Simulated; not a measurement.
**Nudged elastic band, with input and output: Sr8Se4S3 (charge +2) (part 1 of 2)**

- system: Sr8Se4S3 (defect cell, 15 atoms in the cell, total charge +2)
- method: DFT PBEsol, scalar-relativistic, plane waves, PAW, no spin polarisation

The structure derives from a Materials Project entry. It belongs to a series of runs on one base structure; here: band between the two ends. Figures and captions count atoms from 1; the log counts them from 0 in places.

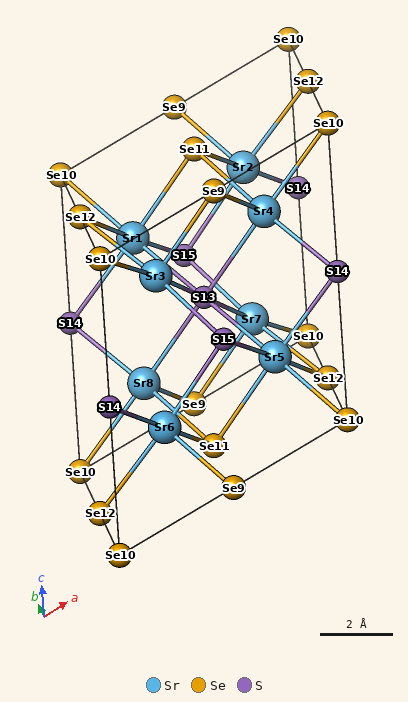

**Figure 1.** The starting structure (ball-and-stick view of the cell of the calculation, seen at an oblique angle; atoms are numbered from 1 in the order of the input).

### Summary

| quantity | value |
| --- | --- |
| outcome | converged |
| highest image above the start | 1.715 eV |
| highest image above the end | 1.715 eV |
| electrons treated | 160 |
| hardware | 4 threads of Arm Neoverse V2, 24 GiB of memory available, shared host |
| wall time | 14 min (CPU time 38 min) |
| peak memory | 3.9 GiB |

### Remarks

The order of the saddle point was not checked.

### Input
```yaml
crystal:
  lattice:
    - [4.2992363158, -7.4464957328, 0.0]
    - [8.5984726317, 0.0, 0.0]
    - [4.2992363158, -2.4821652443, 7.0282620172]
  atoms:
    - { symbol: Sr, position: [0.2527435916, 0.7527435916, 0.741769438] }
    - { symbol: Sr, position: [0.740513519, 0.7656991261, 0.7532740639] }
    - { symbol: Sr, position: [0.2656991261, 0.240513519, 0.7532740639] }
    - { symbol: Sr, position: [0.7405134906, 0.2405134906, 0.7532739939] }
    - { symbol: Sr, position: [0.7472564084, 0.2472564084, 0.258230562] }
    - { symbol: Sr, position: [0.259486481, 0.2343008739, 0.2467259361] }
    - { symbol: Sr, position: [0.7343008739, 0.759486481, 0.2467259361] }
    - { symbol: Sr, position: [0.2594865094, 0.7594865094, 0.2467260061] }
    - { symbol: Se, position: [0.5, 0.0, 0.0] }
    - { symbol: Se, position: [0.0, 0.0, 0.0] }
    - { symbol: Se, position: [0.5, 0.5, 0.0] }
    - { symbol: Se, position: [0.0, 0.5, 0.0] }
    - { symbol: S, position: [0.5, 0.5, 0.5] }
    - { symbol: S, position: [0.0, 0.0, 0.5] }
    - { symbol: S, position: [0.5, 0.0, 0.5] }
total_charge: 2
basis:
  ecutwfc: 420
kpoints:
  mp_grid: { grid: [3, 3, 4] }
hamiltonian:
  xc: pbesol
scf:
  occupations: { method: gaussian, width: 0.05 }
output:
  forces: true
neb:
  images: 5
  f_tol: 0.05
  max_iterations: 60
  order_check: false
  final_atoms:
    - { symbol: Sr, position: [0.240513501, 0.7656991224, 0.7532741106] }
    - { symbol: Sr, position: [0.7527435719, 0.7527435719, 0.7417695095] }
    - { symbol: Sr, position: [0.2405134738, 0.2405134738, 0.7532740224] }
    - { symbol: Sr, position: [0.7656991224, 0.240513501, 0.7532741106] }
    - { symbol: Sr, position: [0.759486499, 0.2343008776, 0.2467258894] }
    - { symbol: Sr, position: [0.2472564281, 0.2472564281, 0.2582304905] }
    - { symbol: Sr, position: [0.7594865262, 0.7594865262, 0.2467259776] }
    - { symbol: Sr, position: [0.2343008776, 0.759486499, 0.2467258894] }
    - { symbol: Se, position: [0.5, 0.0, 0.0] }
    - { symbol: Se, position: [0.0, 0.0, 0.0] }
    - { symbol: Se, position: [0.5, 0.5, 0.0] }
    - { symbol: Se, position: [0.0, 0.5, 0.0] }
    - { symbol: S, position: [0.0, 0.5, 0.5] }
    - { symbol: S, position: [0.0, 0.0, 0.5] }
    - { symbol: S, position: [0.5, 0.0, 0.5] }
  climbing: immediate
```

Run as:
```bash
dft run input.yaml --threads 4 --pin off --max-ram 9216MiB --backend cpu --events-out ev --progress --plain --runs-dir out
```

### What the program printed
```
Warning: neb: disabling space-group detection — the band's intermediate images generally break the endpoint symmetry, so no spatial operation reduces the k-mesh or symmetrises the density, except that a semilocal band can use its path's symmetry ahead of convergence; time reversal is kept, so that k and −k are solved as one point where they differ and the mesh holds both, and exact exchange and, on two spinor components, a DFT+U term hold to it where the run has them: on two components no moment then forms, and a state that bears one, which a typed moment (crystal.atoms[].spin; refused beside efield: under a hybrid functional) reaches, can lie lower, under hf by electronvolts; crystal.symmetry.detect: false (a key that needs symmetry detection or time reversal refuses this as the deck is read) with time_reversal: false beside it drops time reversal too
Engine: dft, aarch64-unknown-linux-gnu
Pseudopotentials: kind: paw
Pseudopotential: Sr, paw, valence charge 10, recommended cutoff 420 eV (normal), Sr.paw
Pseudopotential: Se, paw, valence charge 16, recommended cutoff 420 eV (normal), Se.paw
Pseudopotential: S, paw, valence charge 6, recommended cutoff 420 eV (normal), S.paw
Functional definition: PBEsol
  exchange = pbesol_x
  correlation = pbesol_c
parallel-image band execution: 4 concurrent image workers
NEB image 0
Crystal: 15 atoms, lattice volume = 450.009 Å³
Basis set: ecut = 420 eV, 8801 PW (Γ), exchange–correlation on 120×120×120 points (8 copies of the dense FFT grid, shifted against one another)
Bands: 96, of which v1, the nominal top of the filled ones, is band 80 counted from 1 (79 counted from 0)
Symmetry: 1 space group operations
k-points: 19 of 36 (time reversal used)
Non-local potential: Sr, projectors of the file, l = 0: 3, l = 1: 2, l = 2: 2
Non-local potential: Se, projectors of the file, l = 0: 2, l = 1: 2, l = 2: 3, l = 3: 1
Non-local potential: S, projectors of the file, l = 0: 2, l = 1: 2, l = 2: 2
PAW form: soft (Blöchl's): semilocal exchange-correlation on the pseudo side does not see the compensation charge
PAW frozen core: Sr, regenerated for the run's functional, and the local potential with it (the file was generated under x = pbe(κ = 0.804, μ = 0.2195149727645171), c = pbe(β = 0.06672455060314922))
PAW frozen core: Se, regenerated for the run's functional, and the local potential with it (the file was generated under x = pbe(κ = 0.804, μ = 0.2195149727645171), c = pbe(β = 0.06672455060314922))
PAW frozen core: S, regenerated for the run's functional, and the local potential with it (the file was generated under x = pbe(κ = 0.804, μ = 0.2195149727645171), c = pbe(β = 0.06672455060314922))
PAW one-centre angular grid: Sr, 110 points (default); XC on 64 Gauss nodes
PAW one-centre angular grid: Se, 590 points (default); XC on 64 Gauss nodes
PAW one-centre angular grid: S, 110 points (default); XC on 64 Gauss nodes
Initial density: superposition of atomic densities (neutral atoms scaled as one to the charged cell's electrons: chi_scale 0, normalization atom), corrected by the library's trained network
Initial wavefunctions: pseudopotential atomic-orbital guess
Functional: x = pbesol(κ = 0.804, μ = 0.12345679012345678), c = pbesol(β = 0.046)
SCF iter   1: F=—  HF=-52337.074760 eV  |F-HF|=—  |Δ(HF+E_count)|=         —  Δρ=2.26e-2  dr2=7.34e0  ethr=1.77e-3  ⟨swp⟩=13.3  Hψ=10569  notcnv=0  defer=14
preconditioner: auto → Resta (q_TF=auto, 2.296 Å⁻¹)  ε∞=2.7  [insulator: Δε(μ)=2.359 eV  Ē_g=13.714 eV  σ=0.050 eV  W_gap=1.00  n_scr=88 (ndim 8)  ℏωp=17.9 eV  f_vac=0.000  D(μ)=0.00/eV (n_scr^D=0)  ε∞_Penn≈2.7]
SCF iter   2: F=—  HF=-52334.758065 eV  |F-HF|=—  |Δ(HF+E_count)|=    2.32e0  Δρ=1.11e-2  dr2=1.68e0  ethr=1.77e-3  ⟨swp⟩=4.2  Hψ=3830  notcnv=0  defer=198
SCF iter   3: F=—  HF=-52334.105684 eV  |F-HF|=—  |Δ(HF+E_count)|=   6.52e-1  Δρ=4.03e-3  dr2=2.11e-1  ethr=1.05e-3  ⟨swp⟩=3.9  Hψ=3236  notcnv=0  defer=198
SCF iter   4: F=—  HF=-52334.061312 eV  |F-HF|=—  |Δ(HF+E_count)|=   4.44e-2  Δρ=1.53e-3  dr2=2.90e-2  ethr=1.32e-4  ⟨swp⟩=3.2  Hψ=3502  notcnv=0  defer=194
SCF iter   5: F=—  HF=-52334.066371 eV  |F-HF|=—  |Δ(HF+E_count)|=   5.06e-3  Δρ=6.58e-4  dr2=3.27e-3  ethr=1.81e-5  ⟨swp⟩=2.9  Hψ=3340  notcnv=0  defer=194
SCF iter   6: F=—  HF=-52334.070659 eV  |F-HF|=—  |Δ(HF+E_count)|=   4.29e-3  Δρ=2.00e-4  dr2=2.94e-4  ethr=2.04e-6  ⟨swp⟩=3.0  Hψ=2758  notcnv=0  defer=194
SCF iter   7: F=—  HF=-52334.070944 eV  |F-HF|=—  |Δ(HF+E_count)|=   2.85e-4  Δρ=4.81e-5  dr2=1.84e-5  ethr=1.84e-7  ⟨swp⟩=2.0  Hψ=2621  notcnv=0  defer=194
SCF iter   8: F=—  HF=-52334.071473 eV  |F-HF|=—  |Δ(HF+E_count)|=   5.29e-4  Δρ=1.41e-5  dr2=1.76e-6  ethr=1.15e-8  ⟨swp⟩=2.9  Hψ=3363  notcnv=0  defer=194
SCF iter   9: F=—  HF=-52334.071480 eV  |F-HF|=—  |Δ(HF+E_count)|=   6.96e-6  Δρ=6.27e-6  dr2=3.03e-7  ethr=1.10e-9  ⟨swp⟩=2.9  Hψ=3256  notcnv=0  defer=194
SCF iter  10: F=-52334.071480 eV  HF=-52334.071480 eV  |F-HF|=9.94e-8  |Δ(HF+E_count)|=   4.83e-7  Δρ=1.84e-6  dr2=2.02e-8  ethr=6.25e-11  ⟨swp⟩=5.0  Hψ=6992  notcnv=0
SCF 1 converged in 10 iterations: F = -52334.071480 eV  dr2 = 2.02e-8
  greatest PAW one-centre occupation: 1.000 electrons in one spin orbital (limit 2), on the Se atom at site 8 (counted from 0), in its partial waves of l = 2
NSCF: frozen V_eff on 19 k-points
NEB image 6
SCF iter   1: F=—  HF=-52337.073162 eV  |F-HF|=—  |Δ(HF+E_count)|=         —  Δρ=2.26e-2  dr2=7.34e0  ethr=1.77e-3  ⟨swp⟩=13.4  Hψ=10380  notcnv=0  defer=18
SCF iter   2: F=—  HF=-52334.757919 eV  |F-HF|=—  |Δ(HF+E_count)|=    2.32e0  Δρ=1.11e-2  dr2=1.68e0  ethr=1.77e-3  ⟨swp⟩=4.1  Hψ=3833  notcnv=0  defer=198
SCF iter   3: F=—  HF=-52334.105909 eV  |F-HF|=—  |Δ(HF+E_count)|=   6.52e-1  Δρ=4.04e-3  dr2=2.12e-1  ethr=1.05e-3  ⟨swp⟩=3.8  Hψ=3186  notcnv=0  defer=198
SCF iter   4: F=—  HF=-52334.061202 eV  |F-HF|=—  |Δ(HF+E_count)|=   4.47e-2  Δρ=1.54e-3  dr2=2.91e-2  ethr=1.33e-4  ⟨swp⟩=3.2  Hψ=3503  notcnv=0  defer=194
SCF iter   5: F=—  HF=-52334.066347 eV  |F-HF|=—  |Δ(HF+E_count)|=   5.15e-3  Δρ=6.53e-4  dr2=3.24e-3  ethr=1.82e-5  ⟨swp⟩=2.9  Hψ=3340  notcnv=0  defer=194
SCF iter   6: F=—  HF=-52334.070649 eV  |F-HF|=—  |Δ(HF+E_count)|=   4.30e-3  Δρ=1.90e-4  dr2=2.65e-4  ethr=2.03e-6  ⟨swp⟩=3.0  Hψ=2758  notcnv=0  defer=194
SCF iter   7: F=—  HF=-52334.070931 eV  |F-HF|=—  |Δ(HF+E_count)|=   2.81e-4  Δρ=4.72e-5  dr2=1.86e-5  ethr=1.66e-7  ⟨swp⟩=2.1  Hψ=2627  notcnv=0  defer=194
SCF iter   8: F=—  HF=-52334.071472 eV  |F-HF|=—  |Δ(HF+E_count)|=   5.42e-4  Δρ=1.44e-5  dr2=1.72e-6  ethr=1.16e-8  ⟨swp⟩=2.7  Hψ=3335  notcnv=0  defer=194
SCF iter   9: F=—  HF=-52334.071480 eV  |F-HF|=—  |Δ(HF+E_count)|=   7.35e-6  Δρ=6.19e-6  dr2=2.94e-7  ethr=1.07e-9  ⟨swp⟩=2.9  Hψ=3275  notcnv=0  defer=194
SCF iter  10: F=-52334.071480 eV  HF=-52334.071480 eV  |F-HF|=9.47e-8  |Δ(HF+E_count)|=   4.78e-7  Δρ=1.81e-6  dr2=1.94e-8  ethr=6.25e-11  ⟨swp⟩=5.0  Hψ=6992  notcnv=0
SCF 2 converged in 10 iterations: F = -52334.071480 eV  dr2 = 1.94e-8
[... from here on the iterations of each SCF are left out, up to the last one ...]
NSCF: frozen V_eff on 19 k-points
NEB end point (image 0): max|allowed force component| = 9.622e-3 eV/Å (the criterion of neb.relax_end_points is 1.000e-2)
NEB end point (image 6): max|allowed force component| = 9.618e-3 eV/Å (the criterion of neb.relax_end_points is 1.000e-2)
NEB image 1
preconditioner: auto → Resta (q_TF=auto, 2.296 Å⁻¹)  ε∞=2.7  [insulator: Δε(μ)=2.252 eV  Ē_g=13.673 eV  σ=0.050 eV  W_gap=1.00  n_scr=88 (ndim 8)  ℏωp=17.9 eV  f_vac=0.000  D(μ)=0.00/eV (n_scr^D=0)  ε∞_Penn≈2.7]
SCF 3 converged in 10 iterations: F = -52333.200254 eV  dr2 = 3.23e-8
NEB image 2
preconditioner: auto → Resta (q_TF=auto, 2.296 Å⁻¹)  ε∞=2.7  [insulator: Δε(μ)=1.803 eV  Ē_g=13.578 eV  σ=0.050 eV  W_gap=1.00  n_scr=88 (ndim 8)  ℏωp=17.9 eV  f_vac=0.000  D(μ)=0.00/eV (n_scr^D=0)  ε∞_Penn≈2.7]
SCF 4 converged in 10 iterations: F = -52330.719473 eV  dr2 = 5.93e-8
NEB image 3
preconditioner: auto → Resta (q_TF=auto, 2.296 Å⁻¹)  ε∞=2.7  [insulator: Δε(μ)=1.277 eV  Ē_g=13.529 eV  σ=0.050 eV  W_gap=1.00  n_scr=88 (ndim 8)  ℏωp=17.9 eV  f_vac=0.000  D(μ)=0.00/eV (n_scr^D=0)  ε∞_Penn≈2.7]
SCF 5 converged in 10 iterations: F = -52328.947495 eV  dr2 = 2.31e-8
NEB image 4
SCF 6 converged in 10 iterations: F = -52330.719474 eV  dr2 = 5.54e-8
NEB image 5
SCF 7 converged in 10 iterations: F = -52333.200254 eV  dr2 = 3.17e-8
NEB iter   1: max|band force component| = 6.667e0 eV/Å  barrier→ = 5.1240 eV  barrier← = 5.1240 eV  CI = image 3  Δτ_max = 0.2000 Å  (70 SCF iters)
NEB image 1
Initial density: handed on by an earlier stage of this run
Initial wavefunctions: those handed on with the density
preconditioner: auto → Resta (q_TF=auto, 2.296 Å⁻¹)  ε∞=2.8  [insulator: Δε(μ)=1.582 eV  Ē_g=13.326 eV  σ=0.050 eV  W_gap=1.00  n_scr=88 (ndim 8)  ℏωp=17.9 eV  f_vac=0.074  D(μ)=0.00/eV (n_scr^D=0)  ε∞_Penn≈2.8]
SCF 8 converged in 9 iterations: F = -52333.553723 eV  dr2 = 6.89e-8
NEB image 2
preconditioner: auto → Resta (q_TF=auto, 2.296 Å⁻¹)  ε∞=2.8  [insulator: Δε(μ)=1.364 eV  Ē_g=13.265 eV  σ=0.050 eV  W_gap=1.00  n_scr=88 (ndim 8)  ℏωp=17.9 eV  f_vac=0.078  D(μ)=0.00/eV (n_scr^D=0)  ε∞_Penn≈2.8]
SCF 9 converged in 9 iterations: F = -52332.292138 eV  dr2 = 5.48e-8
NEB image 3
preconditioner: auto → Resta (q_TF=auto, 2.296 Å⁻¹)  ε∞=2.8  [insulator: Δε(μ)=1.199 eV  Ē_g=13.203 eV  σ=0.050 eV  W_gap=1.00  n_scr=88 (ndim 8)  ℏωp=17.9 eV  f_vac=0.084  D(μ)=0.00/eV (n_scr^D=0)  ε∞_Penn≈2.8]
SCF 10 converged in 9 iterations: F = -52331.558487 eV  dr2 = 2.75e-8
NEB image 4
SCF 11 converged in 9 iterations: F = -52332.292652 eV  dr2 = 5.48e-8
NEB image 5
SCF 12 converged in 9 iterations: F = -52333.553744 eV  dr2 = 6.91e-8
NEB iter   2: max|band force component| = 2.430e0 eV/Å  barrier→ = 2.5130 eV  barrier← = 2.5130 eV  CI = image 3  Δτ_max = 0.1897 Å  (45 SCF iters)
[... from here on the SCF iterations and repeated set-up lines of each step are left out, up to the last step ...]
NEB image 1
SCF 13 converged in 9 iterations: F = -52333.668266 eV  dr2 = 1.58e-8
NEB image 2
SCF 14 converged in 9 iterations: F = -52332.698776 eV  dr2 = 2.17e-8
NEB image 3
SCF 15 converged in 9 iterations: F = -52332.226454 eV  dr2 = 1.59e-8
NEB image 4
SCF 16 converged in 9 iterations: F = -52332.698741 eV  dr2 = 2.17e-8
NEB image 5
SCF 17 converged in 9 iterations: F = -52333.668195 eV  dr2 = 1.60e-8
NEB iter   3: max|band force component| = 7.573e-1 eV/Å  barrier→ = 1.8450 eV  barrier← = 1.8450 eV  CI = image 3  Δτ_max = 0.0682 Å  (45 SCF iters)
NEB image 1
SCF 18 converged in 7 iterations: F = -52333.672948 eV  dr2 = 3.45e-8
NEB image 2
SCF 19 converged in 8 iterations: F = -52332.793862 eV  dr2 = 2.44e-8
NEB image 3
SCF 20 converged in 8 iterations: F = -52332.344866 eV  dr2 = 2.66e-8
NEB image 4
SCF 21 converged in 8 iterations: F = -52332.793934 eV  dr2 = 2.44e-8
NEB image 5
SCF 22 converged in 7 iterations: F = -52333.672983 eV  dr2 = 3.46e-8
NEB iter   4: max|band force component| = 2.095e-1 eV/Å  barrier→ = 1.7266 eV  barrier← = 1.7266 eV  CI = image 3  Δτ_max = 0.0193 Å  (38 SCF iters)
NEB image 1
preconditioner: auto → Resta (q_TF=auto, 2.296 Å⁻¹)  ε∞=2.8  [insulator: Δε(μ)=1.144 eV  Ē_g=13.257 eV  σ=0.050 eV  W_gap=1.00  n_scr=88 (ndim 8)  ℏωp=17.9 eV  f_vac=0.064  D(μ)=0.00/eV (n_scr^D=0)  ε∞_Penn≈2.8]
SCF 23 converged in 6 iterations: F = -52333.674293 eV  dr2 = 2.78e-8
NEB image 2
preconditioner: auto → Resta (q_TF=auto, 2.296 Å⁻¹)  ε∞=2.8  [insulator: Δε(μ)=1.309 eV  Ē_g=13.231 eV  σ=0.050 eV  W_gap=1.00  n_scr=88 (ndim 8)  ℏωp=17.9 eV  f_vac=0.057  D(μ)=0.00/eV (n_scr^D=0)  ε∞_Penn≈2.8]
SCF 24 converged in 7 iterations: F = -52332.803100 eV  dr2 = 1.42e-8
NEB image 3
preconditioner: auto → Resta (q_TF=auto, 2.296 Å⁻¹)  ε∞=2.8  [insulator: Δε(μ)=1.446 eV  Ē_g=13.235 eV  σ=0.050 eV  W_gap=1.00  n_scr=88 (ndim 8)  ℏωp=17.9 eV  f_vac=0.066  D(μ)=0.00/eV (n_scr^D=0)  ε∞_Penn≈2.8]
SCF 25 converged in 6 iterations: F = -52332.356131 eV  dr2 = 9.14e-8
NEB image 4
SCF 26 converged in 7 iterations: F = -52332.803021 eV  dr2 = 1.41e-8
NEB image 5
iter 1 solved again at ethr=9.75e-7 eV; its pass at ethr=3.10e-3 eV (dr2=1.56e-3 eV) is discarded
SCF iter   1: F=—  HF=-52333.674262 eV  |F-HF|=—  |Δ(HF+E_count)|=         —  Δρ=6.44e-4  dr2=1.87e-3  ethr=9.75e-7  ⟨swp⟩=3.0  Hψ=7015  notcnv=0
SCF iter   2: F=—  HF=-52333.673814 eV  |F-HF|=—  |Δ(HF+E_count)|=   4.48e-4  Δρ=3.17e-4  dr2=3.15e-4  ethr=9.75e-7  ⟨swp⟩=2.0  Hψ=2444  notcnv=0
SCF iter   3: F=—  HF=-52333.673761 eV  |F-HF|=—  |Δ(HF+E_count)|=   5.23e-5  Δρ=6.68e-5  dr2=1.31e-5  ethr=1.97e-7  ⟨swp⟩=2.0  Hψ=2812  notcnv=0
SCF iter   4: F=—  HF=-52333.674254 eV  |F-HF|=—  |Δ(HF+E_count)|=   4.93e-4  Δρ=1.38e-5  dr2=1.25e-6  ethr=8.21e-9  ⟨swp⟩=2.0  Hψ=3249  notcnv=0
SCF iter   5: F=—  HF=-52333.674255 eV  |F-HF|=—  |Δ(HF+E_count)|=   2.53e-7  Δρ=5.03e-6  dr2=1.42e-7  ethr=7.84e-10  ⟨swp⟩=2.0  Hψ=3344  notcnv=0
SCF iter   6: F=-52333.674255 eV  HF=-52333.674255 eV  |F-HF|=1.18e-8  |Δ(HF+E_count)|=   7.81e-8  Δρ=1.94e-6  dr2=2.80e-8  ethr=6.25e-11  ⟨swp⟩=5.0  Hψ=6679  notcnv=0
SCF 27 converged in 6 iterations: F = -52333.674255 eV  dr2 = 2.80e-8
NEB image 1
NSCF: frozen V_eff on 19 k-points
NEB image 2
NSCF: frozen V_eff on 19 k-points
NEB image 4
NSCF: frozen V_eff on 19 k-points
NEB image 5
NSCF: frozen V_eff on 19 k-points
NEB image 3
NSCF: frozen V_eff on 19 k-points
the band table was solved once a step of the walk had ended and its energy, with any forces and stress, was formed, with the checks that follow a solve (9416 applications of the Hamiltonian). They found nothing against the state; the energy, forces and stress were not computed again (output.eigenvalues in the input reference)
NEB iter   5: max|band force component| = 4.281e-2 eV/Å  barrier→ = 1.7153 eV  barrier← = 1.7153 eV  CI = image 3  Δτ_max = 0.0000 Å  (32 SCF iters)
```

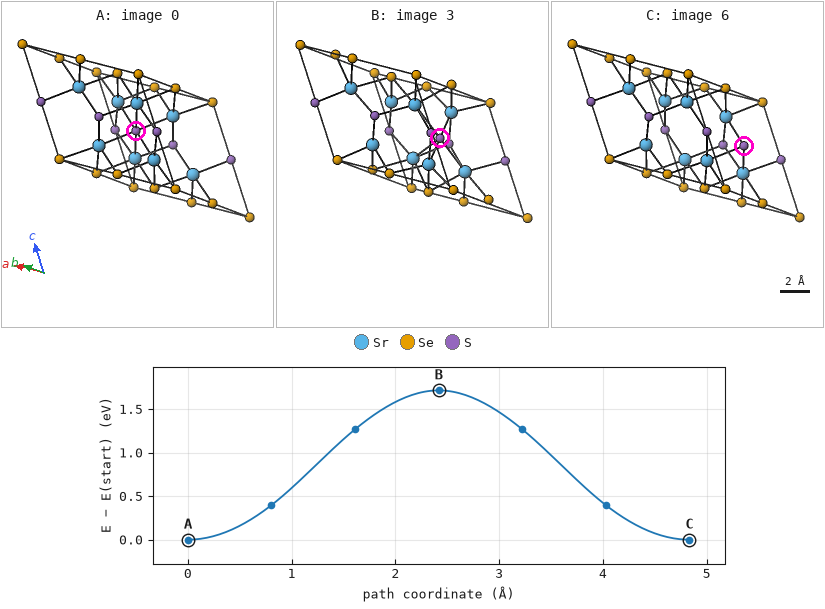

**Figure 2.** Images of the last band (counted from 0; ball-and-stick, reduced simulation cell, seen at an oblique angle), with the moving atom and its periodic copies ringed, above the energy along the path; the line is a cubic interpolation that uses the forces. The highest image is number 3, 1.715 eV above the start and 1.715 eV above the end (the climbing image); start and end have the same energy. The path is 4.83 Å long, and S13 moves most (4.30 Å). The band converged in 5 iterations.

```
SCF converged after 6 iterations
Free energy (F): -52332.356131 eV
Harris-Foulkes:  -52332.356131 eV  (|F-HF|=9.69e-9)
Internal energy: -52332.356131 eV  (E = F + TS)
E sigma→0 (E₀):  -52332.356131 eV
Fermi energy:    6.999281 eV
--- Per-component energies (eV) ---
  E_band       = -2322.261617
  E_kinetic    = 2749.224496
  E_local      = -17891.751428  (includes V_loc(G=0)·N_el)
  E_nonlocal   = -664.957439
  E_hartree    = 7448.159641
  E_xc         = -2068.662646
  E_vxc        = -1938.661064  (∫ρ·V_xc dr)
  E_paw        = -30377.332903  (= ΣΔE_a)
  E_vpaw       = 527.550025  (= ΣTr[D̂ρ^β])
  E_aug_tail   = -0.002428  (compensation charges beyond the density's cutoff)
  E_ewald      = -11532.327853
  E_core_change = 5.294429  (= ΣΔE_core)
  E_smearing   = -0.000000  (= −TS)
  E_closure    = 0.000000  (closes the sum)
  E_deformation_potential = 28.131631  (in the stress; not in F)
  Σ components = -52332.356131   (vs F -52332.356131, Δ=0.00e0)
```
